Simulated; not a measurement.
# Mn3SnN (Pm-3m): notebook

The runs below take Mn3SnN through single point, with PBE.

Program: an electronic-structure code. These are calculated values, not measurements. Logs are shortened: lines on timing, memory, paths and dates and some standing lists are left out, and cuts for length are marked.

## Step 1: The structure

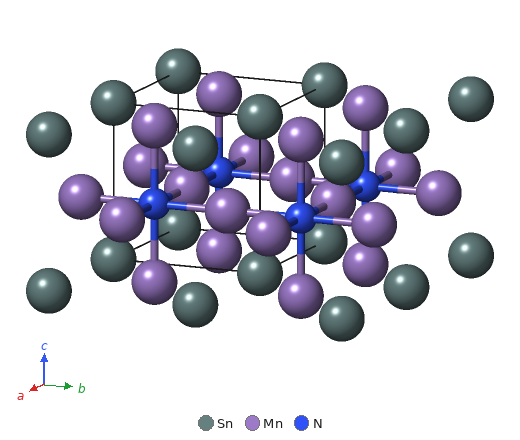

The structure, seen slightly off an axis (tin teal, manganese light purple, nitrogen blue).

## Step 2: Single point, PBE

Input file input.yaml:

```yaml
crystal:
  lattice:
    - [4.06, 0.0, 0.0]
    - [0.0, 4.06, 0.0]
    - [0.0, 0.0, 4.06]
  atoms:
    - { symbol: Sn, position: [0.0, 0.0, 0.0] }
    - { symbol: Mn, position: [0.5, 0.5, 0.0] }
    - { symbol: Mn, position: [0.5, 0.0, 0.5] }
    - { symbol: Mn, position: [0.0, 0.5, 0.5] }
    - { symbol: "N", position: [0.5, 0.5, 0.5] }
hamiltonian:
  xc: pbe
  pseudopotentials: { kind: paw }
kpoints:
  mp_grid: { grid: [7, 7, 7] }
scf:
  occupations: { method: fermi_dirac, width: 0.05 }
output:
  forces: true
  stress: true
  eigenvalues: true
  write_density: true
  write_potential: true
  elf: true
  volumetric_format: npy
```

Potentials or basis: built-in PAW.

Started as:

```sh
> dft run input.yaml --threads 2 --pin off --max-ram 5632MiB --backend cpu --events-out ev --progress --plain --runs-dir out
```

Log:

```text
Warning: RAYON_NUM_THREADS=2 ignored (pool sized by the plan → 2); use --threads N
Engine: dft, x86_64-unknown-linux-gnu
Pseudopotentials: kind: paw
Pseudopotential: Sn, paw, valence charge 14, recommended cutoff 420 eV (normal), Sn.paw
Pseudopotential: Mn, paw, valence charge 15, recommended cutoff 420 eV (normal), Mn.paw
Pseudopotential: N, paw, valence charge 5, recommended cutoff 420 eV (normal), N.paw
Functional definition: PBE
  parameter kappa = 0.804
  parameter beta = 0.06672455060314922
  exchange = pbe_x(kappa = kappa, mu = beta*pi^2/3)
  correlation = pbe_c(beta = beta)
Crystal: 5 atoms, lattice volume = 66.923 Å³
Basis set: ecut = 420 eV, 1357 PW (Γ), exchange–correlation on 60×60×60 points (8 copies of the dense FFT grid, shifted against one another)
Bands: 39, of which v1, the nominal top of the filled ones, is band 32 counted from 1 (31 counted from 0)
Symmetry: 48 space group operations
Space group: Pm-3m (ITA 221), of the structure as read, at distance tolerance 4.1e-5 Å
k-points: 20 of 343
Non-local potential: Sn, projectors of the file, l = 0: 2, l = 1: 2, l = 2: 2, l = 3: 2
Non-local potential: Mn, projectors of the file, l = 0: 3, l = 1: 2, l = 2: 3, l = 3: 1
Non-local potential: N, projectors of the file, l = 0: 2, l = 1: 2, l = 2: 1
PAW form: soft (Blöchl's): semilocal exchange-correlation on the pseudo side does not see the compensation charge
PAW one-centre angular grid: Sn, 590 points (default); XC on 64 Gauss nodes
PAW one-centre angular grid: Mn, 590 points (default); XC on 64 Gauss nodes
PAW one-centre angular grid: N, 110 points (default); XC on 64 Gauss nodes
Initial density: superposition of atomic densities (neutral atoms: chi_scale 0, normalization atom), corrected by the library's trained network
Initial wavefunctions: pseudopotential atomic-orbital guess
Functional: x = pbe(κ = 0.804, μ = 0.2195149727645171), c = pbe(β = 0.06672455060314922)
SCF iter   1: F=—  HF=-18104.208511 eV  |F-HF|=—  |Δ(HF+E_count)|=         —  Δρ=3.48e-3  dr2=1.87e-3  ethr=1.77e-3  ⟨swp⟩=6.0  Hψ=2799  notcnv=0
preconditioner: auto → Kerker (q_TF=auto, 2.708 Å⁻¹)  [metal: Δε(μ)=0.022 eV  Ē_g=9.400 eV  σ=0.050 eV  W_gap=0.11  n_scr=26 (ndim 8)  ℏωp=28.7 eV  f_vac=0.000  D(μ)=11.57/eV (n_scr^D=202)]
SCF iter   2: F=—  HF=-18104.208837 eV  |F-HF|=—  |Δ(HF+E_count)|=   3.27e-4  Δρ=1.39e-3  dr2=2.53e-4  ethr=2.93e-6  ⟨swp⟩=2.4  Hψ=1585  notcnv=0
SCF iter   3: F=—  HF=-18104.209177 eV  |F-HF|=—  |Δ(HF+E_count)|=   3.40e-4  Δρ=4.60e-4  dr2=2.91e-5  ethr=3.95e-7  ⟨swp⟩=2.0  Hψ=951  notcnv=0
SCF iter   4: F=—  HF=-18104.209225 eV  |F-HF|=—  |Δ(HF+E_count)|=   4.81e-5  Δρ=6.73e-5  dr2=1.27e-6  ethr=4.55e-8  ⟨swp⟩=2.0  Hψ=1068  notcnv=0
SCF iter   5: F=—  HF=-18104.209227 eV  |F-HF|=—  |Δ(HF+E_count)|=   1.31e-6  Δρ=2.59e-5  dr2=3.34e-7  ethr=1.99e-9  ⟨swp⟩=2.0  Hψ=1056  notcnv=0
SCF iter   6: F=-18104.209227 eV  HF=-18104.209227 eV  |F-HF|=7.95e-9  |Δ(HF+E_count)|=   2.61e-8  Δρ=5.75e-6  dr2=1.83e-8  ethr=1.56e-10  ⟨swp⟩=9.0  Hψ=5254  notcnv=0
SCF 1 converged in 6 iterations: F = -18104.209227 eV  dr2 = 1.83e-8
SCF converged after 6 iterations
Free energy (F): -18104.209227 eV
Harris-Foulkes:  -18104.209227 eV  (|F-HF|=7.95e-9)
Internal energy: -18104.116815 eV  (E = F + TS)
E sigma→0 (E₀):  -18104.163021 eV
Entropy (-TS):   -0.092412 eV (-18.482 meV/atom)
Fermi energy:    15.395099 eV
--- Per-component energies (eV) ---
  E_band       = -679.021644
  E_kinetic    = 1233.587382
  E_local      = -6528.453541  (includes V_loc(G=0)·N_el)
  E_nonlocal   = 737.958530
  E_hartree    = 2882.139702
  E_xc         = -780.627818
  E_vxc        = -605.617622  (∫ρ·V_xc dr)
  E_paw        = -8168.636760  (= ΣΔE_a)
  E_vpaw       = -1280.782681  (= ΣTr[D̂ρ^β])
  E_aug_tail   = 0.000063  (compensation charges beyond the density's cutoff)
  E_ewald      = -7480.084373
  E_smearing   = -0.092412  (= −TS)
  E_closure    = -0.000000  (closes the sum)
  Σ components = -18104.209227   (vs F -18104.209227, Δ=0.00e0)
--- Forces (eV/Å), atoms counted from 1 ---
  atom   1  Sn    -0.00000000     0.00000000     0.00000000
  atom   2  Mn     0.00000000    -0.00000000     0.00000000
  atom   3  Mn     0.00000000    -0.00000000     0.00000000
  atom   4  Mn     0.00000000    -0.00000000     0.00000000
  atom   5  N      0.00000000     0.00000000    -0.00000000
  max |Σ_I F_I| component: 3.24e-28 eV/Å
--- Stress (GPa, compression-positive) ---
      -25.525307       0.000000       0.000000
        0.000000     -25.525307       0.000000
        0.000000       0.000000     -25.525307
  P = ⅓ Tr σ = -25.5253 GPa (-255.253 kbar)
--- Band table (eV; the first three rows and the last of 20) ---
  k-point 0: bands = ["-63.7390", "-63.7135", "-63.7135", "-32.7429", "-32.7429", "-32.7429", "-32.3844", "-32.3844", "-32.3844", "-32.3769", "-32.3769", "-32.3769", "-5.9617", "-5.9617", "-5.9531", "-5.9531", "-5.9531", "-0.9714", "5.9961", "10.7731", "10.7731", "10.7731", "13.0527", "13.0527", "13.0527", "13.0603", "13.0603", "15.1218", "15.1218", "15.1218", "15.2556", "15.2556", "16.1734", "16.1734", "16.1734", "16.1987", "16.2984", "16.2984", "16.2984"]
  k-point 1: bands = ["-63.7379", "-63.7146", "-63.7134", "-32.7419", "-32.7419", "-32.7413", "-32.3867", "-32.3845", "-32.3845", "-32.3777", "-32.3777", "-32.3771", "-5.9607", "-5.9560", "-5.9532", "-5.9532", "-5.9529", "-0.8993", "6.0901", "10.3748", "10.7177", "10.7177", "12.8147", "13.0253", "13.0253", "13.0895", "13.1926", "14.8604", "14.9630", "14.9630", "15.0698", "15.2530", "16.1008", "16.1008", "16.1054", "16.1737", "16.3872", "16.8295", "16.8295"]
  k-point 2: bands = ["-63.7349", "-63.7176", "-63.7134", "-32.7395", "-32.7395", "-32.7377", "-32.3922", "-32.3852", "-32.3852", "-32.3795", "-32.3795", "-32.3777", "-5.9585", "-5.9533", "-5.9533", "-5.9523", "-5.9431", "-0.7284", "6.2927", "9.7819", "10.6029", "10.6029", "11.8144", "12.9179", "12.9179", "13.1796", "13.5487", "14.5661", "14.9115", "14.9115", "14.9454", "15.2326", "15.8482", "16.0005", "16.0005", "16.1742", "16.7513", "17.5181", "17.7860"]
  k-point 19: bands = ["-63.7227", "-63.7215", "-63.7215", "-32.8499", "-32.6755", "-32.6755", "-32.4362", "-32.4355", "-32.4355", "-32.3387", "-32.3387", "-32.3380", "-5.9667", "-5.9666", "-5.9666", "-5.9184", "-5.9184", "0.1736", "7.9872", "8.5698", "8.5698", "8.5790", "12.2535", "12.3916", "12.3916", "14.1242", "14.1242", "14.2155", "14.3597", "14.3597", "14.4542", "15.4459", "15.4459", "16.0920", "16.1128", "16.1128", "16.7892", "17.4409", "17.4409"]
```

Run time: 2.8 s. Hardware: 2 threads of Intel Xeon Platinum 8375C at 2.90GHz (Ice Lake), shared host; peak memory 0.43 GiB.

What came out:

```yaml
Free_energy: -18104.2092 eV
Pressure: -25.5 GPa
Band_gap_on_the_k_mesh: none (metal or under the smearing width)
```

Levels at points of the mesh, in eV from the Fermi level:
```tsv
k point	band 29	band 30	band 31	band 32	band 33	band 34	band 35	band 36
(0.00, 0.00, 0.00)	-0.27	-0.27	-0.14	-0.14	0.78	0.78	0.78	0.80
```

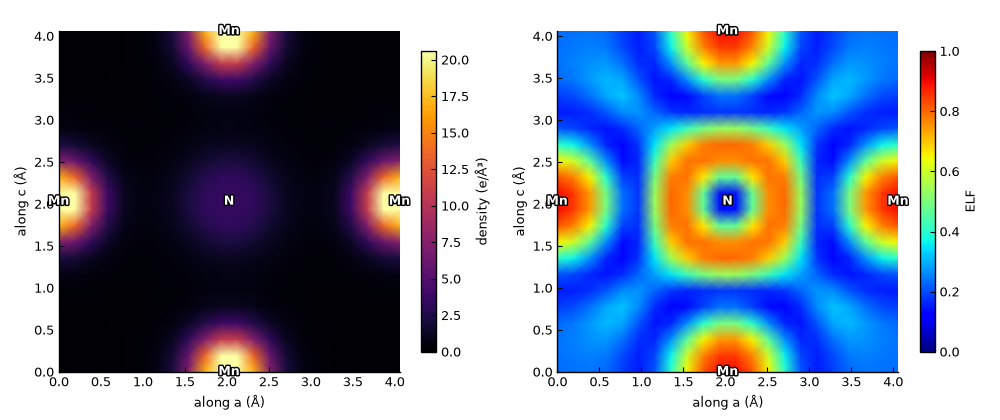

Density (left) and ELF (right) in the ac plane at y = 0.500 (fractional), which holds Mn and N. Only atoms in the plane are labelled; the density scale stops at 20.59 e/Å³. Both are smooth PAW fields of the valence electrons: close to the nuclei they are not physical.

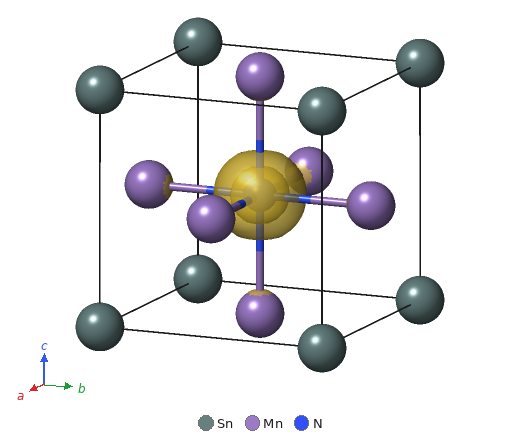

Surface of ELF = 0.74, just under the lower of the main maxima, in one cell; it is cut at the cell's faces.

ELF peaks at 0.80 in the shell around N, 0.7 Å from N.

Caveat: the run has no spin polarisation, though such a crystal can be magnetic. Spin polarisation is off, so any magnetic state and its effect on volume and gap are missing.

## Step 3: Single point, PBE, collinear spin, ferromagnetic start

Input file input.yaml:

```yaml
crystal:
  lattice:
    - [4.06, 0.0, 0.0]
    - [0.0, 4.06, 0.0]
    - [0.0, 0.0, 4.06]
  atoms:
    - { symbol: Sn, position: [0.0, 0.0, 0.0] }
    - { symbol: Mn, position: [0.5, 0.5, 0.0], spin: 4.0 }
    - { symbol: Mn, position: [0.5, 0.0, 0.5], spin: 4.0 }
    - { symbol: Mn, position: [0.0, 0.5, 0.5], spin: 4.0 }
    - { symbol: "N", position: [0.5, 0.5, 0.5] }
hamiltonian:
  xc: pbe
  pseudopotentials: { kind: paw }
magnetization:
  spin_polarized: true
kpoints:
  mp_grid: { grid: [7, 7, 7] }
scf:
  occupations: { method: fermi_dirac, width: 0.05 }
output:
  forces: true
  stress: true
  eigenvalues: true
```

Potentials or basis: built-in PAW.

Started as:

```sh
> dft run input.yaml --threads 2 --pin off --max-ram 5632MiB --backend cpu --events-out ev --progress --plain --runs-dir out
```

Log:

```text
Warning: RAYON_NUM_THREADS=2 ignored (pool sized by the plan → 2); use --threads N
[... 10 set-up lines as earlier in the session ...]
Crystal: 5 atoms, lattice volume = 66.923 Å³
Basis set: ecut = 420 eV, 1357 PW (Γ), exchange–correlation on 60×60×60 points (8 copies of the dense FFT grid, shifted against one another)
Bands: 46, of which v1, the nominal top of the filled ones, is band 32 counted from 1 (31 counted from 0)
[... 2 set-up lines as earlier in the session ...]
Magnetic group: BNS 221.92 (UNI 1594), of the structure as read, at distance tolerance 4.1e-5 Å
k-points: 20 of 343
[... 7 set-up lines as earlier in the session ...]
Initial density: superposition of atomic densities (chi_scale 0.1, normalization cell, long waves kept (reshape's long-wave potential 0.01 eV rms))
Starting moments: Σ|m| = 12 μB on 3 of 5 sites
[... 36 lines left out ...]
Spin contamination: 0.1772 ħ² per cell (⟨S²⟩ above its minimum at these occupations)
Per-site moments (μB) at R_I (Å): [(-0.11032231440770486, 1.1842270817921703), (2.520887199919695, 0.8373749999999999), (2.5208871999196956, 0.8373749999999999), (2.5208871999196973, 0.8373749999999999), (-0.05655125396167466, 0.8373749999999999)]
Free energy (F): -18104.928229 eV
Harris-Foulkes:  -18104.928229 eV  (|F-HF|=1.07e-9)
Internal energy: -18104.869137 eV  (E = F + TS)
E sigma→0 (E₀):  -18104.898683 eV
Entropy (-TS):   -0.059092 eV (-11.818 meV/atom)
Fermi energy:    15.851847 eV
--- Per-component energies (eV) ---
  E_band       = -666.164218
  E_kinetic    = 1233.775924
  E_local      = -6550.516770  (includes V_loc(G=0)·N_el)
  E_nonlocal   = 751.520317
  E_hartree    = 2898.211204
  E_xc         = -781.262388
  E_vxc        = -606.283922  (∫ρ·V_xc dr)
  E_paw        = -8176.513114  (= ΣΔE_a)
  E_vpaw       = -1291.083432  (= ΣTr[D̂ρ^β])
  E_aug_tail   = 0.000063  (compensation charges beyond the density's cutoff)
  E_ewald      = -7480.084373
  E_smearing   = -0.059092  (= −TS)
  E_closure    = -0.000000  (closes the sum)
  Σ components = -18104.928229   (vs F -18104.928229, Δ=0.00e0)
--- Forces (eV/Å), atoms counted from 1 ---
  atom   1  Sn    -0.00000000     0.00000000     0.00000000
  atom   2  Mn     0.00000000     0.00000000     0.00000000
  atom   3  Mn    -0.00000000    -0.00000000     0.00000000
  atom   4  Mn     0.00000000     0.00000000     0.00000000
  atom   5  N      0.00000000    -0.00000000     0.00000000
  max |Σ_I F_I| component: 8.68e-29 eV/Å
--- Stress (GPa, compression-positive) ---
       -5.532839       0.000000       0.000000
        0.000000      -5.532839       0.000000
        0.000000       0.000000      -5.532839
  P = ⅓ Tr σ = -5.5328 GPa (-55.328 kbar)
--- Band table (eV; the first three rows and the last of 40) ---
  k-point 0 ↑: bands = ["-64.8148", "-64.7901", "-64.7901", "-33.6331", "-33.6331", "-33.6331", "-33.5764", "-33.5764", "-33.5764", "-33.5027", "-33.5027", "-33.5027", "-5.7724", "-5.7724", "-5.7664", "-5.7664", "-5.7664", "-0.6483", "5.9673", "11.0200", "11.0200", "11.0200", "12.2395", "12.2395", "12.2395", "12.2554", "12.2554", "14.0145", "14.0145", "14.0145", "14.4974", "14.4974", "14.9951", "15.1367", "15.1367", "15.1367", "16.3974", "16.3974", "16.3974", "16.5842", "20.4389", "20.4389", "21.1958", "24.8537", "24.8537", "24.8537"]
  k-point 1 ↑: bands = ["-64.8137", "-64.7912", "-64.7901", "-33.6299", "-33.6299", "-33.6281", "-33.5773", "-33.5773", "-33.5766", "-33.5085", "-33.5051", "-33.5051", "-5.7714", "-5.7665", "-5.7664", "-5.7664", "-5.7661", "-0.5720", "6.0666", "10.5259", "10.9192", "10.9192", "12.1684", "12.2639", "12.2639", "12.2746", "12.3760", "13.9622", "13.9622", "13.9676", "14.2016", "14.4963", "14.9122", "15.1365", "15.1365", "15.1369", "16.1445", "16.7392", "16.7392", "16.8724", "20.4765", "20.9418", "22.0927", "24.1290", "24.2966", "24.2966"]
  k-point 2 ↑: bands = ["-64.8107", "-64.7941", "-64.7901", "-33.6215", "-33.6215", "-33.6144", "-33.5801", "-33.5801", "-33.5771", "-33.5238", "-33.5107", "-33.5107", "-5.7690", "-5.7664", "-5.7664", "-5.7655", "-5.7533", "-0.3903", "6.2864", "9.8182", "10.7336", "10.7336", "11.4829", "12.2380", "12.2380", "12.3611", "12.6986", "13.7215", "13.8544", "13.9566", "13.9566", "14.4731", "14.6943", "15.1374", "15.1471", "15.1471", "16.3578", "16.9532", "17.5033", "17.5033", "20.6050", "21.8157", "22.8899", "23.1382", "23.1382", "24.4885"]
  k-point 19 ↓: bands = ["-61.7330", "-61.7316", "-61.7316", "-30.9412", "-30.7483", "-30.7483", "-30.5045", "-30.5037", "-30.5037", "-30.3979", "-30.3979", "-30.3971", "-5.8080", "-5.8079", "-5.8079", "-5.7573", "-5.7573", "0.5498", "8.0917", "9.1161", "9.1316", "9.1316", "12.4742", "12.4849", "12.4849", "15.3643", "15.3643", "15.4124", "15.9181", "15.9181", "16.0324", "17.1093", "17.1093", "17.9046", "17.9046", "17.9254", "18.2226", "18.9885", "18.9885", "19.0087", "22.3141", "23.2620", "23.2620", "24.7454", "28.3232", "28.3232"]
```

Run time: 20 s. Hardware: 2 threads of Intel Xeon Platinum 8375C at 2.90GHz (Ice Lake), shared host; peak memory 0.7 GiB.

What came out:

```yaml
Free_energy: -18104.9282 eV
Pressure: -5.5 GPa
Band_gap_on_the_k_mesh: none (metal or under the smearing width)
Net_moment: 8.39 μB per cell
Absolute_moment: 8.94 μB per cell
Site_moments: Sn -0.11; Mn +2.52; N -0.06 μB
```

Levels at points of the mesh, in eV from the Fermi level:
Spin up:
```
           k point  band 33  band 34  band 35  band 36  band 37  band 38  band 39  band 40
(0.00, 0.00, 0.00)    -0.86    -0.72    -0.72    -0.72     0.55     0.55     0.55     0.73
```
Spin down:
| k point | band 25 | band 26 | band 27 | band 28 | band 29 | band 30 | band 31 | band 32 |
| --- | --- | --- | --- | --- | --- | --- | --- | --- |
| (0.00, 0.00, 0.00) | -1.44 | -1.44 | -1.44 | 0.50 | 0.50 | 0.50 | 0.91 | 0.91 |

Caveat: the magnetic or orbital state may not be the lowest; only a ferromagnetic start was run, and an antiferromagnetic order may lie lower in energy.
